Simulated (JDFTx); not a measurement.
# Os (Osmium) (P6_3/mmc) in JDFTx: a series of runs

One crystal, Os (Osmium), is run at these levels: RPBE, revPBE, BLYP; tasks: band structure.

Everything below comes from runs of JDFTx 1.7.0 (patched build). Logs are shortened: lines on timing, memory, paths and dates and some standing lists are left out, and cuts for length are marked. The log counts tension as positive stress, the text compression.

### 1 The structure

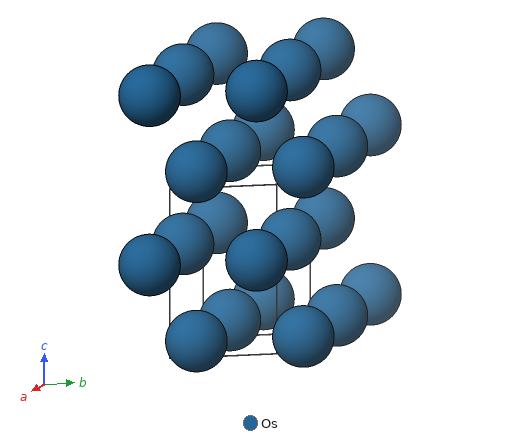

The structure, seen slightly off an axis (osmium blue).

### 2 Band structure, RPBE

Contents of bands.in:

```
lattice \
    5.1667001973    -2.5833500987     0.0000000000 \
    0.0000000000     4.4744936247     0.0000000000 \
    0.0000000000     0.0000000000     8.1630499405
coords-type Lattice
ion Os     0.6666666667     0.3333333333     0.7500000000 1
ion Os     0.3333333333     0.6666666667     0.2500000000 1

ion-species pseudo/Os.upf
elec-cutoff 37 296
elec-ex-corr gga-x-rpbe gga-c-pbe
elec-smearing Fermi 0.0018374661
elec-n-bands 23
electronic-minimize nIterations 30 energyDiffThreshold 1e-06
davidson-band-ratio 1.3
forces-output-coords Cartesian
include path.kpoints
symmetries none
fix-electron-density run.$VAR

dump-name bands.$VAR
dump End Ecomponents EigStats BandEigs Kpoints Forces
```

Contents of path.kpoints:

```
kpoint +0.0000000000 +0.0000000000 +0.0000000000 0.020000000000
kpoint +0.0833333333 +0.0000000000 +0.0000000000 0.020000000000
kpoint +0.1666666667 +0.0000000000 +0.0000000000 0.020000000000
kpoint +0.2500000000 +0.0000000000 +0.0000000000 0.020000000000
kpoint +0.3333333333 +0.0000000000 +0.0000000000 0.020000000000
kpoint +0.4166666667 +0.0000000000 +0.0000000000 0.020000000000
kpoint +0.5000000000 +0.0000000000 +0.0000000000 0.020000000000
kpoint +0.4444444444 +0.1111111111 +0.0000000000 0.020000000000
kpoint +0.3888888889 +0.2222222222 +0.0000000000 0.020000000000
kpoint +0.3333333333 +0.3333333333 +0.0000000000 0.020000000000
kpoint +0.2916666667 +0.2916666667 +0.0000000000 0.020000000000
kpoint +0.2500000000 +0.2500000000 +0.0000000000 0.020000000000
kpoint +0.2083333333 +0.2083333333 +0.0000000000 0.020000000000
kpoint +0.1666666667 +0.1666666667 +0.0000000000 0.020000000000
kpoint +0.1250000000 +0.1250000000 +0.0000000000 0.020000000000
kpoint +0.0833333333 +0.0833333333 +0.0000000000 0.020000000000
kpoint +0.0416666667 +0.0416666667 +0.0000000000 0.020000000000
kpoint +0.0000000000 +0.0000000000 +0.0000000000 0.020000000000
kpoint +0.0000000000 +0.0000000000 +0.1666666667 0.020000000000
kpoint +0.0000000000 +0.0000000000 +0.3333333333 0.020000000000
kpoint +0.0000000000 +0.0000000000 +0.5000000000 0.020000000000
kpoint +0.0714285714 +0.0000000000 +0.5000000000 0.020000000000
kpoint +0.1428571429 +0.0000000000 +0.5000000000 0.020000000000
kpoint +0.2142857143 +0.0000000000 +0.5000000000 0.020000000000
kpoint +0.2857142857 +0.0000000000 +0.5000000000 0.020000000000
kpoint +0.3571428571 +0.0000000000 +0.5000000000 0.020000000000
kpoint +0.4285714286 +0.0000000000 +0.5000000000 0.020000000000
kpoint +0.5000000000 +0.0000000000 +0.5000000000 0.020000000000
kpoint +0.4583333333 +0.0833333333 +0.5000000000 0.020000000000
kpoint +0.4166666667 +0.1666666667 +0.5000000000 0.020000000000
kpoint +0.3750000000 +0.2500000000 +0.5000000000 0.020000000000
kpoint +0.3333333333 +0.3333333333 +0.5000000000 0.020000000000
kpoint +0.2962962963 +0.2962962963 +0.5000000000 0.020000000000
kpoint +0.2592592593 +0.2592592593 +0.5000000000 0.020000000000
kpoint +0.2222222222 +0.2222222222 +0.5000000000 0.020000000000
kpoint +0.1851851852 +0.1851851852 +0.5000000000 0.020000000000
kpoint +0.1481481481 +0.1481481481 +0.5000000000 0.020000000000
kpoint +0.1111111111 +0.1111111111 +0.5000000000 0.020000000000
kpoint +0.0740740741 +0.0740740741 +0.5000000000 0.020000000000
kpoint +0.0370370370 +0.0370370370 +0.5000000000 0.020000000000
kpoint +0.0000000000 +0.0000000000 +0.5000000000 0.020000000000
kpoint +0.5000000000 +0.0000000000 +0.5000000000 0.020000000000
kpoint +0.5000000000 +0.0000000000 +0.3333333333 0.020000000000
kpoint +0.5000000000 +0.0000000000 +0.1666666667 0.020000000000
kpoint +0.5000000000 +0.0000000000 +0.0000000000 0.020000000000
kpoint +0.3333333333 +0.3333333333 +0.0000000000 0.020000000000
kpoint +0.3333333333 +0.3333333333 +0.1250000000 0.020000000000
kpoint +0.3333333333 +0.3333333333 +0.2500000000 0.020000000000
kpoint +0.3333333333 +0.3333333333 +0.3750000000 0.020000000000
kpoint +0.3333333333 +0.3333333333 +0.5000000000 0.020000000000
```

Potentials or basis: PseudoDojo-SR-PBE-0.5-standard with smoothed tails.

Launch:

```
jdftx -c 1 -i bands.in -o bands.out
```

The log of the run:

```text
*************** JDFTx 1.7.0 (patched build) ***************

Input parsed successfully to the following command list (including defaults):
[... the input with its defaults ...]

---------- Initializing the Grid ----------
R =
[       5.1667     -2.58335            0  ]
[            0      4.47449            0  ]
[            0            0      8.16305  ]
unit cell volume = 188.716
G =
[    1.21609   0.702111         -0  ]
[          0    1.40422          0  ]
[          0         -0   0.769711  ]
Minimum fftbox size, Smin = [  44  44  64  ]
Chosen fftbox size, S = [  48  48  64  ]

---------- Initializing tighter grid for wavefunction operations ----------
R =
[       5.1667     -2.58335            0  ]
[            0      4.47449            0  ]
[            0            0      8.16305  ]
unit cell volume = 188.716
G =
[    1.21609   0.702111         -0  ]
[          0    1.40422          0  ]
[          0         -0   0.769711  ]
Minimum fftbox size, Smin = [  32  32  48  ]
Chosen fftbox size, S = [  32  32  48  ]

---------- Exchange Correlation functional ----------
Initialized LibXC exchange functional 'Hammer, Hansen, and Norskov'
Initialized LibXC correlation functional 'Perdew, Burke & Ernzerhof'

---------- Setting up pseudopotentials ----------
Width of ionic core gaussian charges (only for fluid interactions / plotting) set to 0

Reading pseudopotential file 'pseudo/Os.upf':
  'Os' pseudopotential, 'PBE' functional
  Generated using ONCVPSP code by D. R. Hamann
  16 valence electrons, 4 orbitals, 8 projectors, 1001 radial grid points, with lMax = 3
    5S    l: 0   occupation:  2.0   eigenvalue: -3.364482
    5P    l: 1   occupation:  6.0   eigenvalue: -1.868329
    5D    l: 2   occupation:  6.0   eigenvalue: -0.229874
    6S    l: 0   occupation:  2.0   eigenvalue: -0.225894
  Core radius for overlap checks: 2.19 bohrs.

Initialized 1 species with 2 total atoms.

Folded 50 k-points by 1x1x1 to 50 k-points.

---------- Setting up k-points, bands, fillings ----------
No reducable k-points.
Computing the number of bands and number of electrons
Calculating initial fillings.
nElectrons:  32.000000   nBands: 23   nStates: 50

----- Setting up reduced wavefunction bases (one per k-point) -----
average nbasis = 2029.360 , ideal nbasis = 2028.646

---------- Setting up ewald sum ----------
Optimum gaussian width for ewald sums = 2.038645 bohr.
Real space sum over 1521 unit cells with max indices [  6  6  4  ]
Reciprocal space sum over 2057 terms with max indices [  5  5  8  ]

---------- Allocating electronic variables ----------
Reading n from file 'run.n' ... done
Initializing wave functions:  linear combination of atomic orbitals
Note: number of bands (23) exceeds available atomic orbitals (20)

----------- Band structure minimization -------------
Minimization will be done independently for each quantum number.

---- Minimization of quantum number:     0  [ +0.0000000 +0.0000000 +0.0000000 ]  0.040000000 ----
BandDavidson: Iter:   0  Eband: +0.281713126727855
BandDavidson: Iter:   1  Eband: +0.247793658048048  dEband: -3.391947e-02
BandDavidson: Iter:   2  Eband: +0.242337726361866  dEband: -5.455932e-03
BandDavidson: Iter:   3  Eband: +0.241832820267581  dEband: -5.049061e-04
[... 553 lines of inner loops ...]
BandDavidson: Iter:   5  Eband: +0.255746693302155  dEband: -1.924352e-06
BandDavidson: Iter:   6  Eband: +0.255746394426833  dEband: -2.988753e-07
BandDavidson: Converged (dEband<1.000000e-06)
	FillingsUpdate:  mu: +0.962132216  nElectrons: 32.000000
WARNING: these k-points are no uniform mesh, so that mu and the fillings of partly filled bands are only those of these points: take mu from the calculation that made the density or potential.

Dumping 'bands.eigStats' ...
	eMin: -2.222109 at state 17 ( [ +0.000000 +0.000000 +0.000000 ] spin 0 )
	HOMO: +0.960457 at state 28 ( [ +0.458333 +0.083333 +0.500000 ] spin 0 )
	mu  : +0.962132
	LUMO: +0.964420 at state 19 ( [ +0.000000 +0.000000 +0.333333 ] spin 0 )
	eMax: +1.603324 at state 40 ( [ +0.000000 +0.000000 +0.500000 ] spin 0 )
	HOMO-LUMO gap: +0.003963
	Optical gap  : +0.034406 at state 13 ( [ +0.166667 +0.166667 +0.000000 ] spin 0 )
Done!
[note: mu, HOMO and LUMO in a band run belong to the points of the path alone and aren't those of the crystal]
```

It took 19 s on 1 thread of Arm Neoverse V1, shared host; peak memory 0.09 GiB.

Results:

| Quantity | Value |
| --- | --- |
| Band gap along the path | none (metal or under the smearing width) |

Levels at the corners of the path, in eV from the Fermi level:
| point | band 13 | band 14 | band 15 | band 16 | band 17 | band 18 |
| --- | --- | --- | --- | --- | --- | --- |
| Γ | -2.75 | -2.16 | -2.16 | -1.51 | -1.51 | 0.02 |
| M | -2.89 | -2.53 | -1.83 | 2.11 | 2.67 | 2.79 |
| K | -3.39 | -3.39 | -1.29 | 1.54 | 1.54 | 2.13 |
| Γ | -2.75 | -2.16 | -2.16 | -1.51 | -1.51 | 0.02 |
| A | -3.19 | -3.19 | -3.19 | -3.19 | 0.96 | 0.96 |
| L | -1.16 | -1.16 | -0.15 | -0.15 | 2.45 | 2.45 |
| H | -3.40 | -3.40 | -1.32 | -1.32 | 1.68 | 1.68 |
| A | -3.19 | -3.19 | -3.19 | -3.19 | 0.96 | 0.96 |
| L | -1.16 | -1.16 | -0.15 | -0.15 | 2.45 | 2.45 |
| M | -2.89 | -2.53 | -1.83 | 2.11 | 2.67 | 2.79 |
| K | -3.39 | -3.39 | -1.29 | 1.54 | 1.54 | 2.13 |
| H | -3.40 | -3.40 | -1.32 | -1.32 | 1.68 | 1.68 |

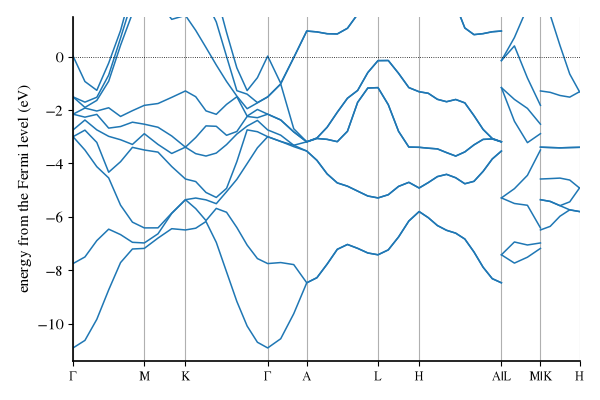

Bands along the path. Deeper bands lie below the picture.

Caveat: spin-orbit coupling is left out, which moves the levels of the heavy elements.

### 3 Band structure, revPBE

Contents of bands.in:

```
include Os.lattice
coords-type Lattice
include Os.ionpos

ion-species pseudo/Os.upf
elec-cutoff 37 296
elec-ex-corr gga-x-pbe-r gga-c-pbe
elec-smearing Fermi 0.0018374661
elec-n-bands 23
electronic-minimize nIterations 30 energyDiffThreshold 1e-06
davidson-band-ratio 1.3
forces-output-coords Cartesian
include path.kpoints
symmetries none
fix-electron-density run.$VAR

dump-name bands.$VAR
dump End Ecomponents EigStats BandEigs Kpoints Forces
```

Contents of Os.lattice:

```
lattice \
    5.1667001973    -2.5833500987     0.0000000000 \
    0.0000000000     4.4744936247     0.0000000000 \
    0.0000000000     0.0000000000     8.1630499405
```

Contents of Os.ionpos:

```
ion Os     0.6666666667     0.3333333333     0.7500000000 1
ion Os     0.3333333333     0.6666666667     0.2500000000 1
```

path.kpoints is that of step 2.

Potentials or basis: PseudoDojo-SR-PBE-0.5-standard with smoothed tails.

Launch:

```
jdftx -c 1 -i bands.in -o bands.out
```

The log of the run:

```text
*************** JDFTx 1.7.0 (patched build) ***************

Input parsed successfully to the following command list (including defaults):
[... the input with its defaults ...]

---------- Initializing the Grid ----------
R =
[       5.1667     -2.58335            0  ]
[            0      4.47449            0  ]
[            0            0      8.16305  ]
unit cell volume = 188.716
G =
[    1.21609   0.702111         -0  ]
[          0    1.40422          0  ]
[          0         -0   0.769711  ]
Minimum fftbox size, Smin = [  44  44  64  ]
Chosen fftbox size, S = [  48  48  64  ]

---------- Initializing tighter grid for wavefunction operations ----------
R =
[       5.1667     -2.58335            0  ]
[            0      4.47449            0  ]
[            0            0      8.16305  ]
unit cell volume = 188.716
G =
[    1.21609   0.702111         -0  ]
[          0    1.40422          0  ]
[          0         -0   0.769711  ]
Minimum fftbox size, Smin = [  32  32  48  ]
Chosen fftbox size, S = [  32  32  48  ]

---------- Exchange Correlation functional ----------
Initialized LibXC exchange functional 'Revised PBE from Zhang & Yang'
Initialized LibXC correlation functional 'Perdew, Burke & Ernzerhof'

---------- Setting up pseudopotentials ----------
Width of ionic core gaussian charges (only for fluid interactions / plotting) set to 0

Reading pseudopotential file 'pseudo/Os.upf':
  'Os' pseudopotential, 'PBE' functional
  Generated using ONCVPSP code by D. R. Hamann
  16 valence electrons, 4 orbitals, 8 projectors, 1001 radial grid points, with lMax = 3
    5S    l: 0   occupation:  2.0   eigenvalue: -3.364482
    5P    l: 1   occupation:  6.0   eigenvalue: -1.868329
    5D    l: 2   occupation:  6.0   eigenvalue: -0.229874
    6S    l: 0   occupation:  2.0   eigenvalue: -0.225894
  Core radius for overlap checks: 2.19 bohrs.

Initialized 1 species with 2 total atoms.

Folded 50 k-points by 1x1x1 to 50 k-points.

---------- Setting up k-points, bands, fillings ----------
No reducable k-points.
Computing the number of bands and number of electrons
Calculating initial fillings.
nElectrons:  32.000000   nBands: 23   nStates: 50

----- Setting up reduced wavefunction bases (one per k-point) -----
average nbasis = 2029.360 , ideal nbasis = 2028.646

---------- Setting up ewald sum ----------
Optimum gaussian width for ewald sums = 2.038645 bohr.
Real space sum over 1521 unit cells with max indices [  6  6  4  ]
Reciprocal space sum over 2057 terms with max indices [  5  5  8  ]

---------- Allocating electronic variables ----------
Reading n from file 'run.n' ... done
Initializing wave functions:  linear combination of atomic orbitals
Note: number of bands (23) exceeds available atomic orbitals (20)

----------- Band structure minimization -------------
Minimization will be done independently for each quantum number.

---- Minimization of quantum number:     0  [ +0.0000000 +0.0000000 +0.0000000 ]  0.040000000 ----
BandDavidson: Iter:   0  Eband: +0.281211271520820
BandDavidson: Iter:   1  Eband: +0.247231417638900  dEband: -3.397985e-02
BandDavidson: Iter:   2  Eband: +0.241817008754885  dEband: -5.414409e-03
BandDavidson: Iter:   3  Eband: +0.241320303532622  dEband: -4.967052e-04
[... 550 lines of inner loops ...]
BandDavidson: Iter:   5  Eband: +0.255242792349463  dEband: -1.862659e-06
BandDavidson: Iter:   6  Eband: +0.255242503719131  dEband: -2.886303e-07
BandDavidson: Converged (dEband<1.000000e-06)
	FillingsUpdate:  mu: +0.961481344  nElectrons: 32.000000
WARNING: these k-points are no uniform mesh, so that mu and the fillings of partly filled bands are only those of these points: take mu from the calculation that made the density or potential.

Dumping 'bands.eigStats' ...
	eMin: -2.222167 at state 17 ( [ +0.000000 +0.000000 +0.000000 ] spin 0 )
	HOMO: +0.959797 at state 28 ( [ +0.458333 +0.083333 +0.500000 ] spin 0 )
	mu  : +0.961481
	LUMO: +0.963636 at state 19 ( [ +0.000000 +0.000000 +0.333333 ] spin 0 )
	eMax: +1.602648 at state 40 ( [ +0.000000 +0.000000 +0.500000 ] spin 0 )
	HOMO-LUMO gap: +0.003839
	Optical gap  : +0.034440 at state 13 ( [ +0.166667 +0.166667 +0.000000 ] spin 0 )
Done!
[note: mu, HOMO and LUMO in a band run belong to the points of the path alone and aren't those of the crystal]
```

Run time: 19 s. Hardware: 1 thread of Arm Neoverse V1, shared host; peak memory 0.1 GiB.

What came out:

```
Band gap along the path : none (metal or under the smearing width)
```

Levels at the corners of the path, in eV from the Fermi level:
```tsv
point	band 13	band 14	band 15	band 16	band 17	band 18
Γ	-2.75	-2.16	-2.16	-1.51	-1.51	0.03
M	-2.88	-2.53	-1.83	2.11	2.67	2.79
K	-3.39	-3.39	-1.29	1.54	1.54	2.13
Γ	-2.75	-2.16	-2.16	-1.51	-1.51	0.03
A	-3.20	-3.20	-3.20	-3.20	0.96	0.96
L	-1.16	-1.16	-0.15	-0.15	2.45	2.45
H	-3.40	-3.40	-1.32	-1.32	1.68	1.68
A	-3.20	-3.20	-3.20	-3.20	0.96	0.96
L	-1.16	-1.16	-0.15	-0.15	2.45	2.45
M	-2.88	-2.53	-1.83	2.11	2.67	2.79
K	-3.39	-3.39	-1.29	1.54	1.54	2.13
H	-3.40	-3.40	-1.32	-1.32	1.68	1.68
```

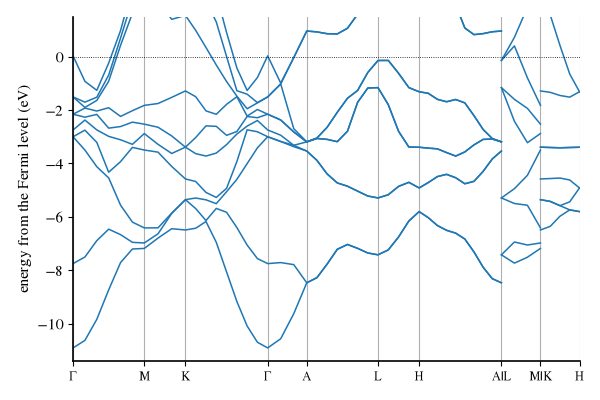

Bands along the path. Deeper bands lie below the picture.

Caveat: spin-orbit coupling is left out, which moves the levels of the heavy elements.

### 4 Band structure, BLYP

Changes to bands.in since step 3:

```diff
@@ -1,4 +1,8 @@
-include Os.lattice
-coords-type Lattice
-include Os.ionpos
+lattice \
+    5.1667001973    -2.5833500987     0.0000000000 \
+    0.0000000000     4.4744936247     0.0000000000 \
+    0.0000000000     0.0000000000     8.1630499405
+coords-type Cartesian
+ion Os     2.5833500989     1.4914978747     6.1222874554 1
+ion Os    -0.0000000003     2.9829957499     2.0407624851 1
 
@@ -6,3 +10,3 @@
 elec-cutoff 37 296
-elec-ex-corr gga-x-pbe-r gga-c-pbe
+elec-ex-corr gga-x-b88 gga-c-lyp
 elec-smearing Fermi 0.0018374661
```

path.kpoints is that of step 3.

Launch:

```
jdftx -c 1 -i bands.in -o bands.out
```

Wall time 19 s (1 thread of Arm Neoverse V1, shared host); peak memory 0.1 GiB.

It converged, with:

```yaml
Band_gap_along_the_path: none (metal or under the smearing width)
```

Levels at the corners of the path, in eV from the Fermi level:
| point | band 13 | band 14 | band 15 | band 16 | band 17 | band 18 |
| --- | --- | --- | --- | --- | --- | --- |
| Γ | -2.76 | -2.17 | -2.17 | -1.53 | -1.53 | 0.41 |
| M | -2.64 | -2.46 | -1.80 | 2.08 | 2.64 | 2.76 |
| K | -3.33 | -3.33 | -1.26 | 1.52 | 1.52 | 2.11 |
| Γ | -2.76 | -2.17 | -2.17 | -1.53 | -1.53 | 0.41 |
| A | -3.19 | -3.19 | -3.19 | -3.19 | 0.93 | 0.93 |
| L | -1.16 | -1.16 | 0.08 | 0.08 | 2.42 | 2.42 |
| H | -3.26 | -3.26 | -1.32 | -1.32 | 1.66 | 1.66 |
| A | -3.19 | -3.19 | -3.19 | -3.19 | 0.93 | 0.93 |
| L | -1.16 | -1.16 | 0.08 | 0.08 | 2.42 | 2.42 |
| M | -2.64 | -2.46 | -1.80 | 2.08 | 2.64 | 2.76 |
| K | -3.33 | -3.33 | -1.26 | 1.52 | 1.52 | 2.11 |
| H | -3.26 | -3.26 | -1.32 | -1.32 | 1.66 | 1.66 |

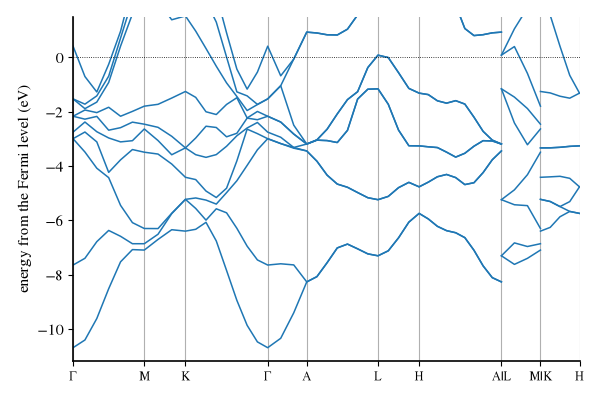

Bands along the path. Deeper bands lie below the picture.

Caveat: spin-orbit coupling is left out, which moves the levels of the heavy elements.
